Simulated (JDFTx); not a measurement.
Single-point calculation of MgO

The run: single-point calculation of MgO (2 atoms in the cell). Method and program: Kohn-Sham DFT of a periodic cell, PBE, PseudoDojo-SR-PBE-0.5-standard, no spin polarisation (JDFTx 1.7.0 (patched build)).

The structure derives from a Materials Project entry.

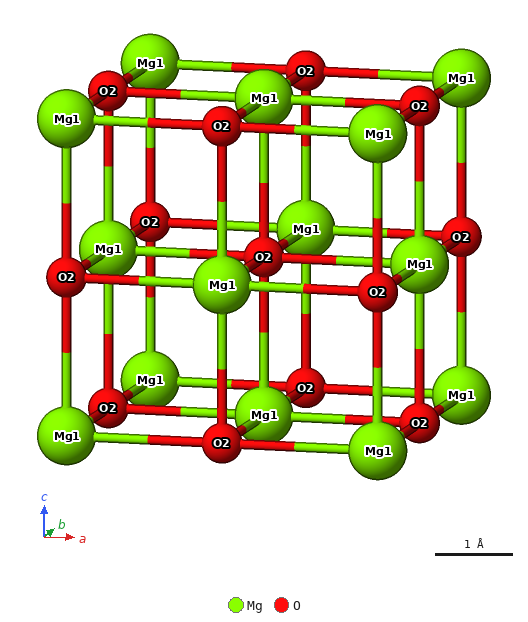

Figure 1. The structure as given in the input (ball-and-stick view of the cell 4 times as large as that of the calculation, set on its symmetry axes, seen slightly off an axis; atoms are numbered from 1 in the order of the input).

### Input
```
lattice \
    0.0000000000     2.0970013927     2.0970013927 \
    2.0970013927     0.0000000000     2.0970013927 \
    2.0970013927     2.0970013927     0.0000000000
latt-scale 1.889726124626 1.889726124626 1.889726124626
coords-type Lattice
ion Mg     0.0000000000     0.0000000000     0.0000000000 1
ion O      0.5000000000     0.5000000000     0.5000000000 1

ion-species pseudo/Mg.upf
ion-species pseudo/O.upf
elec-cutoff 42 336
elec-ex-corr gga-PBE
kpoint-folding 4 4 4
elec-smearing Fermi 0.0018374661
elec-n-bands 14
electronic-SCF nIterations 100 energyDiffThreshold 1e-09
electronic-minimize nIterations 30 energyDiffThreshold 1e-7
converge-empty-states yes
forces-output-coords Cartesian

dump-name run.$VAR
dump End Ecomponents EigStats BandEigs Kpoints Forces Stress State ElecDensity Dtot KEdensity
```

Launched with:
```bash
jdftx -c 1 -i MgO.in -o MgO.out
```

### Log
```
*************** JDFTx 1.7.0 (patched build) ***************

Input parsed successfully to the following command list (including defaults):
[... the input with its defaults ...]

---------- Setting up symmetries ----------

Found 48 point-group symmetries of the bravais lattice
Found 48 space-group symmetries with basis
Applied RMS atom displacement 0 bohrs to make symmetries exact.

---------- Initializing the Grid ----------
R =
[            0      3.96276      3.96276  ]
[      3.96276            0      3.96276  ]
[      3.96276      3.96276            0  ]
unit cell volume = 124.458
G =
[  -0.792779   0.792779   0.792779  ]
[   0.792779  -0.792779   0.792779  ]
[   0.792779   0.792779  -0.792779  ]
Minimum fftbox size, Smin = [  48  48  48  ]
Chosen fftbox size, S = [  48  48  48  ]

---------- Initializing tighter grid for wavefunction operations ----------
R =
[            0      3.96276      3.96276  ]
[      3.96276            0      3.96276  ]
[      3.96276      3.96276            0  ]
unit cell volume = 124.458
G =
[  -0.792779   0.792779   0.792779  ]
[   0.792779  -0.792779   0.792779  ]
[   0.792779   0.792779  -0.792779  ]
Minimum fftbox size, Smin = [  36  36  36  ]
Chosen fftbox size, S = [  36  36  36  ]

---------- Exchange Correlation functional ----------
Initalized PBE GGA exchange.
Initalized PBE GGA correlation.

---------- Setting up pseudopotentials ----------
Width of ionic core gaussian charges (only for fluid interactions / plotting) set to 0

Reading pseudopotential file 'pseudo/Mg.upf':
  'Mg' pseudopotential, 'PBE' functional
  Generated using ONCVPSP code by D. R. Hamann
  10 valence electrons, 3 orbitals, 4 projectors, 1001 radial grid points, with lMax = 1
    2S    l: 0   occupation:  2.0   eigenvalue: -2.934267
    2P    l: 1   occupation:  6.0   eigenvalue: -1.713025
    3S    l: 0   occupation:  2.0   eigenvalue: -0.172924
  Core radius for overlap checks: 1.50 bohrs.

Reading pseudopotential file 'pseudo/O.upf':
  'O' pseudopotential, 'PBE' functional
  Generated using ONCVPSP code by D. R. Hamann
  6 valence electrons, 2 orbitals, 5 projectors, 936 radial grid points, with lMax = 2
    2S    l: 0   occupation:  2.0   eigenvalue: -0.880572
    2P    l: 1   occupation:  4.0   eigenvalue: -0.331869
  Core radius for overlap checks: 1.39 bohrs.

Initialized 2 species with 2 total atoms.

Folded 1 k-points by 4x4x4 to 64 k-points.

---------- Setting up k-points, bands, fillings ----------
Reduced to 8 k-points under symmetry.
Computing the number of bands and number of electrons
Calculating initial fillings.
nElectrons:  16.000000   nBands: 14   nStates: 8

----- Setting up reduced wavefunction bases (one per k-point) -----
average nbasis = 1619.047 , ideal nbasis = 1618.045

---------- Setting up ewald sum ----------
Optimum gaussian width for ewald sums = 1.799816 bohr.
Real space sum over 1331 unit cells with max indices [  5  5  5  ]
Reciprocal space sum over 2197 terms with max indices [  6  6  6  ]

---------- Allocating electronic variables ----------
Initializing wave functions:  linear combination of atomic orbitals
Note: number of bands (14) exceeds available atomic orbitals (9)
Mg pseudo-atom occupations:   s ( 2 2 )  p ( 6 )
O pseudo-atom occupations:   s ( 2 )  p ( 4 )
	FillingsUpdate:  mu: +0.538030838  nElectrons: 16.000000
LCAOMinimize: Iter:   0  F: -75.4044620244386437  |grad|_K:  1.749e-02  alpha:  1.000e+00
	FillingsUpdate:  mu: +0.441575689  nElectrons: 16.000000
LCAOMinimize: Iter:   1  F: -75.5060976804937383  |grad|_K:  1.809e-03  alpha:  3.607e-01  linmin: -2.729e-01  cgtest:  9.184e-01
LCAOMinimize: Encountered beta<0, resetting CG.
[... 6 lines of inner loops ...]
LCAOMinimize: Iter:   4  F: -75.5071024955466754  |grad|_K:  3.579e-06  alpha:  4.209e-01  linmin: -6.029e-05  cgtest:  2.794e-05
	FillingsUpdate:  mu: +0.434881771  nElectrons: 16.000000
LCAOMinimize: Iter:   5  F: -75.5071025044915132  |grad|_K:  1.373e-07  alpha:  8.910e-01  linmin:  1.089e-03  cgtest: -5.673e-03
LCAOMinimize: Converged (|Delta F|<1.000000e-06 for 2 iters).

-------- Electronic minimization -----------
Will mix electronic density at each iteration.
	FillingsUpdate:  mu: +0.434881771  nElectrons: 16.000000
	FillingsUpdate:  mu: +0.427720672  nElectrons: 16.000000
SCF: Cycle:  0   F: -75.531014946770867   dF: -2.391e-02   |Residual|: 5.519e-02   |deigs|: 1.152e-01
	FillingsUpdate:  mu: +0.423603455  nElectrons: 16.000000
SCF: Cycle:  1   F: -75.533357898486827   dF: -2.343e-03   |Residual|: 1.135e-02   |deigs|: 1.469e-02
	FillingsUpdate:  mu: +0.424924575  nElectrons: 16.000000
SCF: Cycle:  2   F: -75.533397390084133   dF: -3.949e-05   |Residual|: 6.454e-03   |deigs|: 5.886e-03
	FillingsUpdate:  mu: +0.426321645  nElectrons: 16.000000
SCF: Cycle:  3   F: -75.533402478759427   dF: -5.089e-06   |Residual|: 9.298e-04   |deigs|: 2.105e-03
	FillingsUpdate:  mu: +0.426404002  nElectrons: 16.000000
SCF: Cycle:  4   F: -75.533402725405921   dF: -2.466e-07   |Residual|: 2.764e-04   |deigs|: 6.089e-04
	FillingsUpdate:  mu: +0.426461332  nElectrons: 16.000000
SCF: Cycle:  5   F: -75.533402758310928   dF: -3.291e-08   |Residual|: 5.146e-05   |deigs|: 1.882e-04
	FillingsUpdate:  mu: +0.426468548  nElectrons: 16.000000
SCF: Cycle:  6   F: -75.533402760857882   dF: -2.547e-09   |Residual|: 2.690e-05   |deigs|: 7.753e-05
	FillingsUpdate:  mu: +0.426469289  nElectrons: 16.000000
SCF: Cycle:  7   F: -75.533402761237042   dF: -3.792e-10   |Residual|: 9.562e-06   |deigs|: 3.718e-05
	FillingsUpdate:  mu: +0.426468692  nElectrons: 16.000000
SCF: Cycle:  8   F: -75.533402761297594   dF: -6.055e-11   |Residual|: 3.058e-06   |deigs|: 2.083e-05
SCF: Converged (|Delta E|<1.000000e-09 for 2 iters).

Setting wave functions to eigenvectors of Hamiltonian
Converging empty states (this may take a while): |deigs|: 3.109e-05

# Stress tensor in Cartesian coordinates [Eh/a0^3]:
[ -0.000230136            0            0  ]
[            0 -0.000230136            0  ]
[            0            0 -0.000230136  ]

# Ionic positions in lattice coordinates:
ion Mg   0.000000000000000   0.000000000000000   0.000000000000000 1
ion O   0.500000000000000   0.500000000000000   0.500000000000000 1

# Forces in Cartesian coordinates:
force Mg   0.000000000000000  -0.000000000000000   0.000000000000000 1
force O   0.000000000000000   0.000000000000000   0.000000000000000 1

# Energy components:
   Eewald =      -47.5873828448629652
       EH =       20.6577874797436003
     Eloc =      -61.5001844528125545
      Enl =      -20.7202000833558273
      Exc =      -12.2556542912869304
 Exc_core =        0.5168401826071648
       KE =       45.3553912486699105
-------------------------------------
     Etot =      -75.5334027612975945
       TS =        0.0000000000000001
-------------------------------------
        F =      -75.5334027612975945

IonicMinimize: Iter:   0  F: -75.533402761297594  |grad|_K:        nan
IonicMinimize: None of the convergence criteria satisfied after 0 iterations.

#--- Lowdin population analysis ---
# oxidation-state Mg +1.532
# oxidation-state O -1.376

Dumping 'run.eigStats' ...
	eMin: -2.355762 at state 0 ( [ +0.000000 +0.000000 +0.000000 ] spin 0 )
	HOMO: +0.302374 at state 0 ( [ +0.000000 +0.000000 +0.000000 ] spin 0 )
	mu  : +0.426469
	LUMO: +0.481987 at state 0 ( [ +0.000000 +0.000000 +0.000000 ] spin 0 )
	eMax: +1.250908 at state 6 ( [ +0.000000 +0.500000 +0.500000 ] spin 0 )
	HOMO-LUMO gap: +0.179613
	Optical gap  : +0.179613 at state 0 ( [ +0.000000 +0.000000 +0.000000 ] spin 0 )
Done!
```

### Summary

```tsv
quantity	value
outcome	converged
space group (tolerance 0.01 Å)	Fm-3m (225)
electrons treated	16
free energy	−2055.3686 eV
gap on the k-point mesh	4.89 eV
pressure	6.77 GPa
largest force (length of the vector)	under 0.001 eV/Å
hardware	1 thread of Arm Neoverse V2, 24 GiB of memory available, shared host
wall time	7.8 s
peak memory	0.07 GiB
```

Points of doubt noted for this run: coarse mesh. The k-point mesh may be coarse for a cell of this size, so the results may not be converged.
